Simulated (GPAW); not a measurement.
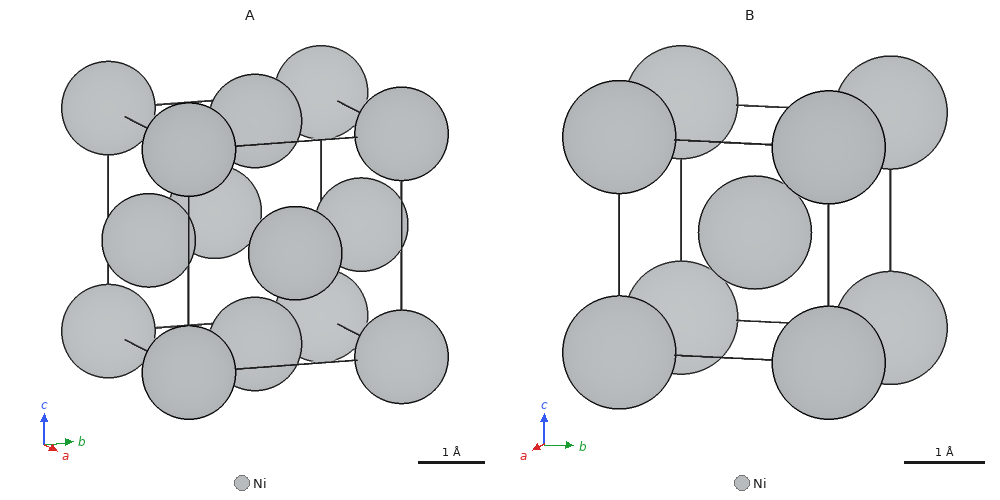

Two structures of Ni, each relaxed (cell and atoms) at zero pressure; conventional cells in solid outline, small ones repeated, each panel with its own scale. Alike in all runs: GPAW 26.7.0; functional PBEsol; dispersion D4; potentials PAW data sets generated in the run's folder for this functional; cutoff 600 eV; occupations fermi-dirac, width 0.05 eV; collinear spin, ferromagnetic start; no spin-orbit coupling.

**Give the type and space group of each panel.**

A: face-centred cubic (Cu type), Fm-3m; B: body-centred cubic (W type), Im-3m.

**Which of these is lowest in energy, and how far above it do the others lie?**

A, then B (+117 meV/atom), static energies at zero smearing.

**Collect the results in a table.**

| panel | space group | E − E(lowest) (meV/atom) | volume (Å³/atom) | moment (μB/atom) |
| --- | --- | --- | --- | --- |
| A | Fm-3m | 0 | 10.4 | 0.63 |
| B | Im-3m | 117 | 10.5 | 0.57 |

The starts are database entries or structure types tried for this composition, and the most stable form need not be among them. Each run keeps the magnetic state that it reached from its start.

Caveat: each step starts from the last one's moments, so a moment once lost doesn't come back; the grids may change between steps.

Time and hardware: of two timed runs behind this (PBEsol+D4 cell relaxation), the shorter took 71 s of wall time and the longer 2 min, on one thread of Arm Neoverse V1 or Intel Xeon Platinum 8175M (Skylake/Cascade Lake). The hosts were shared, so the times are rough.
